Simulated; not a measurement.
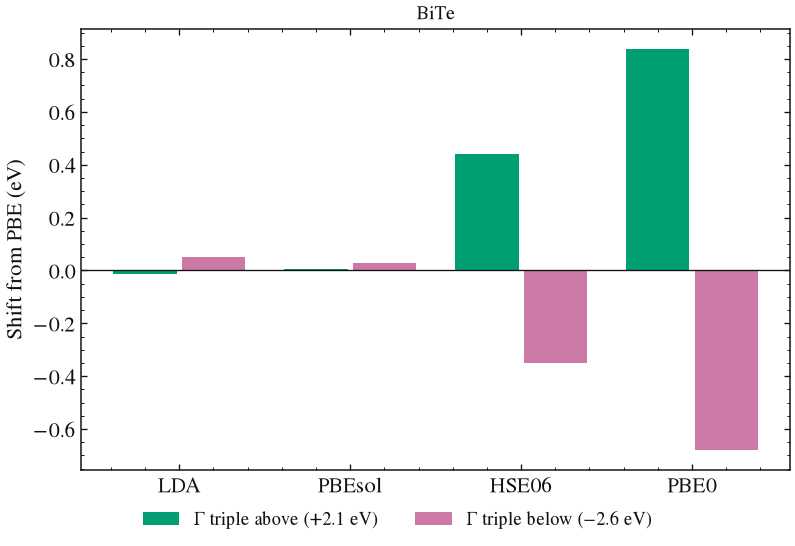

Levels near the Fermi level of rocksalt BiTe, space group Fm-3m (No. 225), 2 atoms in the primitive cell (cubic a = 6.470 Å), a metal, by five methods on one cell, as shifts from PBE. Each level is counted from the Fermi level of its run and named by k point, degeneracy (spin aside) and side; the legend gives its PBE energy.

> Which method departs most from PBE, and how?

PBE0: it moves Γ triple above by +0.84 eV and Γ triple below by −0.68 eV. Exact exchange pushes filled levels down from the Fermi level and so widens the occupied bands.

| method | Γ triple above (eV) | Γ triple below (eV) |
| --- | --- | --- |
| LDA | 2.10 | −2.53 |
| PBE | 2.12 | −2.58 |
| PBEsol | 2.12 | −2.55 |
| HSE06 | 2.56 | −2.93 |
| PBE0 | 2.96 | −3.26 |

Settings. LDA: built-in PAW, 7×7×7 k mesh, 420 eV cutoff, Fermi-Dirac smearing of 0.05 eV. PBE: built-in PAW, 7×7×7 k mesh, 420 eV cutoff, Fermi-Dirac smearing of 0.05 eV. PBEsol: built-in PAW, 7×7×7 k mesh, 420 eV cutoff, Fermi-Dirac smearing of 0.05 eV. HSE06: built-in PAW, 6×6×6 k mesh, 420 eV cutoff, Fermi-Dirac smearing of 0.05 eV. PBE0: built-in PAW, 6×6×6 k mesh, 420 eV cutoff, Fermi-Dirac smearing of 0.05 eV. No run carries moments or holds spin-orbit coupling.

Spin-orbit coupling is left out, which matters for Bi and Te. LDA, PBEsol, HSE06 and PBE0: the PAW data sets were made with another functional. HSE06: the k mesh is thin for a metal, so its Fermi level is uncertain. PBE0: unscreened exact exchange wrongly thins out the states at the Fermi level of a metal. The meshes or smearings differ, which moves the Fermi levels.

Wall time of the runs with 2 atoms in the input: PBE single point, 1.1 s on 2 threads; PBEsol single point, 1.7 s on 2 threads; LDA single point, 2.3 s on 2 threads; PBE0 single point, 66 s on one NVIDIA H100 GPU, with 2 threads; HSE06 band structure, 96 s on one NVIDIA H100 GPU, with 2 threads. They ran on 2 threads of various AMD EPYC and Arm Neoverse processors, plus one NVIDIA H100 GPU for 2 of the runs. Each time covers all that its run computed. The hosts were shared with other jobs. The program was a development build.
